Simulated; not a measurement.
**A series of single points on WSe₂**

System: WSe₂ (Pm, 3 atoms in the cell).
Method: DFT r2SCAN, scalar-relativistic, plane waves, PAW, no spin polarisation.

The 7 runs differ only in the geometry, by a shift of atoms along one path in a fixed cell. The shift s is measured from run 4: Se2 moves along the Cartesian direction (−0.71, −0.71, 0.00), and Se3 with it in fixed proportion. The structure derives from a Materials Project entry.

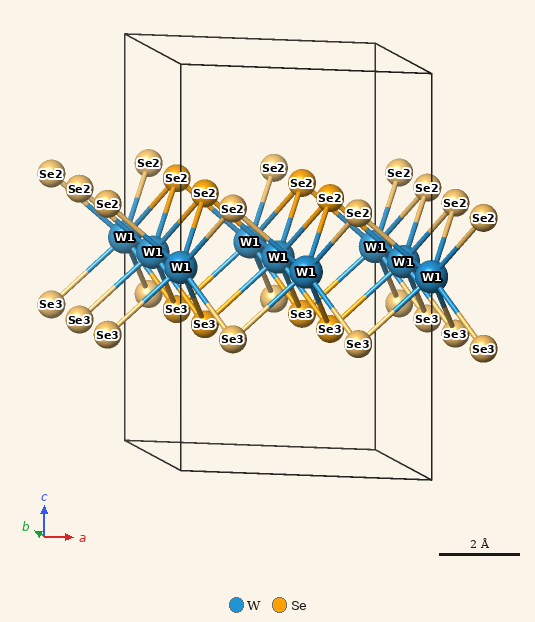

Figure 1. The structure of run 4 (ball-and-stick view of the 2 × 2 repeat of the cell, with the vacuum cut short, seen slightly off an axis; neighbours outside the cell are drawn fainter; atoms are numbered from 1 in the order of the input). An atom can appear more than once, as a periodic image.

## Input of run 4
```yaml
crystal:
  lattice:
    - [3.3179375931, 0.0, 0.0]
    - [-1.6589687966, 2.8734182438, 0.0]
    - [0.0, 0.0, 16.65814242]
  atoms:
    - { symbol: W, position: [0.0, 0.0, 0.0] }
    - { symbol: Se, position: [0.341737312, 0.672818806, 0.09978652] }
    - { symbol: Se, position: [0.341737312, 0.672818806, 0.90021348] }
basis:
  ecutwfc: 500
kpoints:
  mp_grid: { grid: [12, 12, 2] }
hamiltonian:
  xc: r2scan
scf:
  occupations: { method: gaussian, width: 0.05 }
output:
  forces: true
  stress: true
  eigenvalues: true
```

Command:
```bash
dft run input.yaml --threads 1 --pin off --max-ram 2560MiB --backend cpu --events-out ev --progress --plain --runs-dir out
```

Run 2 differs from it as follows:
```diff
-    - { symbol: Se, position: [0.341737312, 0.672818806, 0.09978652] }
-    - { symbol: Se, position: [0.341737312, 0.672818806, 0.90021348] }
+    - { symbol: Se, position: [0.3627472587, 0.6881991545, 0.09978652] }
+    - { symbol: Se, position: [0.3627472587, 0.6881991545, 0.90021348] }
```

## Results, with one run withheld

| run | shift s of Se2 (Å) | free energy per atom, from the lowest run given (meV) | pressure (GPa) | gap on the mesh (eV) | force along the path (eV/Å) |
| --- | --- | --- | --- | --- | --- |
| 1 | −0.0750 | 29.86 | 0.07 | 1.62 | 1.914 |
| 2 | −0.0625 | ? | ? | ? | ? |
| 3 | −0.0500 | 15.91 | −0.03 | 1.63 | 1.434 |
| 4 | 0.0000 | 0.01 | −0.14 | 1.63 | 0.475 |
| 5 | 0.0500 | 0.00 | −0.14 | 1.63 | −0.471 |
| 6 | 0.0750 | 5.87 | −0.10 | 1.63 | −0.937 |
| 7 | 0.1000 | 15.60 | −0.04 | 1.63 | −1.396 |

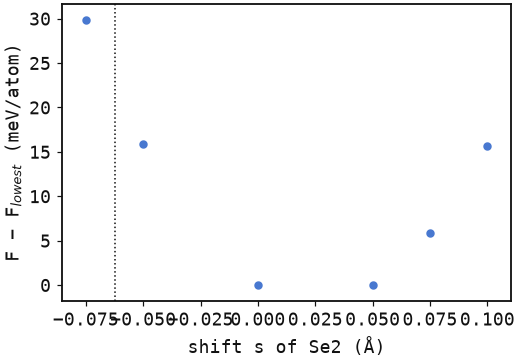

Figure 2. Free energy per atom of the runs given; the dotted line marks run 2.

What should run 2 give?

A cubic polynomial in the coordinate, fitted to the 6 runs given, misses them by at most 0.01 meV per atom. With x = s − 0.0167, it reads F = −1.7403 − 52.506 x + 3156.5 x² − 320.7 x³ (meV per atom). At run 2 it gives 22.38 meV per atom, and the run itself gives 22.38. The slope of the fit gives a force −dF/ds of 1.676 eV/Å along the path (summed over the atoms that move), and the printed forces give 1.674 eV/Å. The fit has its minimum at s = 0.0250 Å.

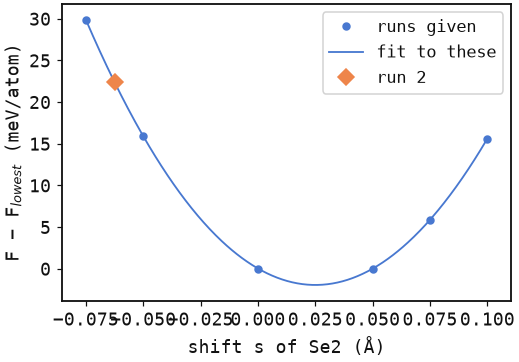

Figure 3. The fit and the withheld run.

## Output, shortened to warnings, some set-up lines, iterations and results (run 2)
```
Basis set: ecut = 500 eV, 3973 PW (Γ), exchange–correlation on 100×100×500 points (64 copies of the dense FFT grid, shifted against one another)
Symmetry: 2 space group operations
k-points: 148 of 288 (time reversal used)
Initial density: superposition of atomic densities (neutral atoms: chi_scale 0, normalization atom), corrected by the library's trained network
[...]
SCF iter   1: F=—  HF=-21355.205874 eV  |F-HF|=—  |Δ(HF+E_count)|=         —  Δρ=3.53e-3  dr2=1.02e-2  dr2_τ=4.44e-2  ethr=1.77e-3  ⟨swp⟩=8.6  Hψ=19956  notcnv=0
SCF iter   2: F=—  HF=-21355.264602 eV  |F-HF|=—  |Δ(HF+E_count)|=   5.87e-2  Δρ=2.24e-3  dr2=2.99e-3  dr2_τ=5.09e-4  ethr=2.23e-5  ⟨swp⟩=3.0  Hψ=10394  notcnv=0  defer=148
SCF iter   3: F=—  HF=-21355.269009 eV  |F-HF|=—  |Δ(HF+E_count)|=   4.41e-3  Δρ=9.88e-4  dr2=1.22e-3  dr2_τ=9.27e-5  ethr=6.51e-6  ⟨swp⟩=2.1  Hψ=5867  notcnv=0
SCF iter   4: F=—  HF=-21355.270160 eV  |F-HF|=—  |Δ(HF+E_count)|=   1.15e-3  Δρ=3.44e-4  dr2=5.44e-4  dr2_τ=4.33e-5  ethr=2.65e-6  ⟨swp⟩=2.1  Hψ=5901  notcnv=0
SCF iter   5: F=—  HF=-21355.270103 eV  |F-HF|=—  |Δ(HF+E_count)|=   5.63e-5  Δρ=7.79e-5  dr2=1.75e-5  dr2_τ=2.54e-7  ethr=1.18e-6  ⟨swp⟩=2.0  Hψ=4806  notcnv=0
SCF iter   6: F=—  HF=-21355.270127 eV  |F-HF|=—  |Δ(HF+E_count)|=   2.37e-5  Δρ=1.67e-5  dr2=7.86e-7  dr2_τ=2.99e-8  ethr=3.80e-8  ⟨swp⟩=2.1  Hψ=5338  notcnv=0
SCF iter   7: F=-21355.270129 eV  HF=-21355.270129 eV  |F-HF|=1.96e-7  |Δ(HF+E_count)|=   1.94e-6  Δρ=4.82e-6  dr2=7.33e-8  dr2_τ=2.18e-9  ethr=2.17e-10  ⟨swp⟩=5.9  Hψ=23430  …
SCF 1 converged in 7 iterations: F = -21355.270129 eV  dr2 = 7.33e-8
SCF converged after 7 iterations
Free energy (F): -21355.270129 eV
Harris-Foulkes:  -21355.270129 eV  (|F-HF|=1.96e-7)
Internal energy: -21355.270129 eV  (E = F + TS)
E sigma→0 (E₀):  -21355.270129 eV
Fermi energy:    2.305768 eV
--- Per-component energies (eV) ---
  E_band       = -1387.280158
  E_kinetic    = 689.676406
  E_local      = -32081.196630  (includes V_loc(G=0)·N_el)
  E_nonlocal   = -1188.277496
  E_hartree    = 15680.593709
  E_xc         = -446.070404
  E_vxc        = -472.216915  (∫ρ·V_xc dr)
  E_paw        = -12443.739150  (= ΣΔE_a)
  E_vpaw       = 279.579052  (= ΣTr[D̂ρ^β])
  E_aug_tail   = -0.000473  (compensation charges beyond the density's cutoff)
  E_vtau       = 24.009507  (kinetic-family band-sum trace: ∫τ·v_τ [+ j·A + Jᵃ·Aᵃ] dr)
  E_ewald      = 8437.861397
  E_core_change = -4.117489  (= ΣΔE_core)
  E_smearing   = -0.000000  (= −TS)
  E_closure    = 0.000000  (closes the sum)
  Σ components = -21355.270129   (vs F -21355.270129, Δ=0.00e0)
--- Forces (eV/Å), atoms counted from 1 ---
  atom   1  W      1.20172143     1.16566030     0.00000000
  atom   2  Se    -0.60085640    -0.58282650     0.04079164
  atom   3  Se    -0.60085640    -0.58282650    -0.04079164
  max |Σ_I F_I| component: 8.62e-6 eV/Å
--- Stress (GPa, compression-positive) ---
        0.365972       0.402320       0.000000
        0.402320      -0.461449       0.000000
        0.000000       0.000000       0.136865
  P = ⅓ Tr σ = 0.0138 GPa (0.138 kbar)
```

Notes: Spin–orbit coupling is left out, which matters for W.

Run times: 7 timed runs behind this (r2SCAN single point; inputs of 3 atoms) took 45 to 48 s of wall time each (median 47 s), on one thread of Intel Xeon 6975P-C (Granite Rapids). The hosts were shared with other jobs. The program was a development build.
